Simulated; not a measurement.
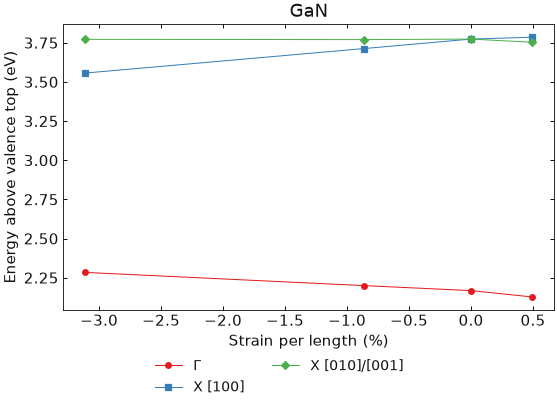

Lowest conduction level at each named k point, counted from the valence-band top at Γ.

System: zincblende GaN, space group F-43m, 2 atoms in the primitive cell, relaxed with r2SCAN; unstrained, cubic a = 4.498 Å. The cell is strained along x with the other two lengths held; symmetry fixes the atoms. Points keep the names of the unstrained cell; those that the strain makes unlike carry their directions on the cubic axes x, y, z. r2SCAN, built-in PAW set, no spin polarisation, no spin-orbit coupling, 10×10×10 k mesh, 500 eV cutoff, fixed occupations.

**How does the strain split the X points of the conduction band?**

Unstrained, the X points are equivalent. At −3.11 % the lowest conduction level is 3.56 eV at X [100] and 3.77 eV at X [010]/[001] above the valence top, a splitting of 0.21 eV, or 69 meV for each 1 % of strain on average.

**Which of these conduction levels is lowest, and does that change?**

The lowest is the one at Γ, over the whole range, so among these points the gap stays direct.

The values:
| strain | Γ (eV) | X [100] (eV) | X [010]/[001] (eV) |
| --- | --- | --- | --- |
| −3.11 % | 2.28 | 3.56 | 3.77 |
| −0.86 % | 2.20 | 3.71 | 3.77 |
| 0 % | 2.17 | 3.77 | 3.77 |
| +0.49 % | 2.13 | 3.79 | 3.75 |

The strain splits the threefold valence top at Γ, and levels count from its highest part. The PAW data sets were made with another functional. LDA, GGA and most meta-GGA functionals understate gaps. The usual form of GaN is wurtzite.

Timing: 4 timed runs behind this (r2SCAN single point; inputs of 2 atoms) needed 1.1 to 4.1 s of wall time each, on 4 threads of Arm Neoverse N1 or Arm Neoverse V2. Launch command of the longest: `dft run input.yaml --threads 4 --pin off --max-ram 3686MiB --backend cpu --events-out ev --progress --plain --runs-dir out`. The hosts were shared, and the program was a development build.
